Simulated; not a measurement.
Input

```
crystal:
  lattice:
    - [4.110733319, 0.0, 0.0]
    - [0.0, 4.110733319, 0.0]
    - [0.0, 0.0, 4.4269435743]
  atoms:
    - { symbol: W, position: [0.5, 0.5, 0.0] }
    - { symbol: W, position: [0.0, 0.5, 0.5] }
    - { symbol: W, position: [0.5, 0.0, 0.5] }
    - { symbol: "N", position: [0.5, 0.5, 0.5] }
    - { symbol: "N", position: [0.5, 0.0, 0.0] }
    - { symbol: "N", position: [0.0, 0.5, 0.0] }
    - { symbol: "N", position: [0.0, 0.0, 0.5] }
basis:
  ecutwfc: 420
kpoints:
  mp_grid: { grid: [10, 10, 10] }
hamiltonian:
  xc: pbe
scf:
  occupations: { method: gaussian, width: 0.15 }
output:
  forces: true
  stress: true
  eigenvalues: true
  write_density: true
  write_potential: true
  elf: true
  volumetric_format: npy
```

Launched as:

```sh
dft run input.yaml --threads 2 --pin off --max-ram 5120MiB --backend cpu --events-out ev --progress --plain --runs-dir out
```

Below, planes, directions and counts refer to the conventional cell (a = 4.11 Å, b = 4.11 Å, c = 4.43 Å, α = 90.00°, β = 90.00°, γ = 90.00°).

Space group P4/mmm; changed on purpose from its base cell (strain -0.025 along x and y, +0.050 along z, atoms carried along); computed pressure about 5 GPa in this cell.

The calculation used an electronic-structure code, DFT PBE, scalar-relativistic, plane waves, PAW.

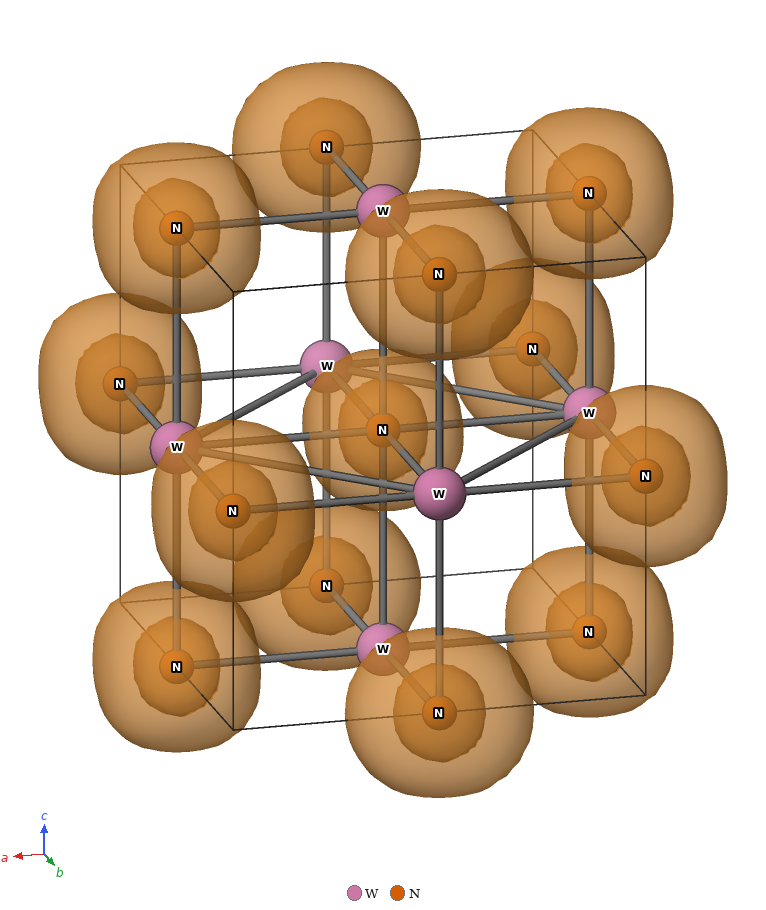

W₃N₄. Isosurface of the ELF at 0.7 (orange), seen at an oblique angle. Only the valence region is drawn (cores and ρ < 0.01 e/Å³ removed). Sticks mark near contacts.

In a PAW calculation such maps are meaningful between the atoms, not at the nuclei.

Question: Where are the electrons localised?

Answer: At this value the surface marks out four regions wrapped around N (the valence shell of each), counted in one cell of 7 atoms. Any copies at cell faces, edges or corners count once. Profiles from the grid: W–N (2.06 Å): the ELF peaks at about 0.85 in the valence shell of N, 0.6 Å from its nucleus, and is about 0.20 at the midpoint. W–W (2.91 Å): the ELF is about 0.25 at the midpoint: no shared electron pair shows on this line.

Question: Metal or insulator at this level of theory?

Answer: It has no gap at the Fermi level in this calculation; for some compounds with open d or f shells that is a failure of the functional, or of the magnetic order tried, and not a property.

Time and hardware: the PBE single point behind this (7 atoms in its input) took 26 s of wall time on 2 threads of Intel Xeon at 2.5 GHz (Skylake/Cascade Lake), with a peak memory of 0.54 GiB. The host was shared, so the time is rough. The program was a development build.
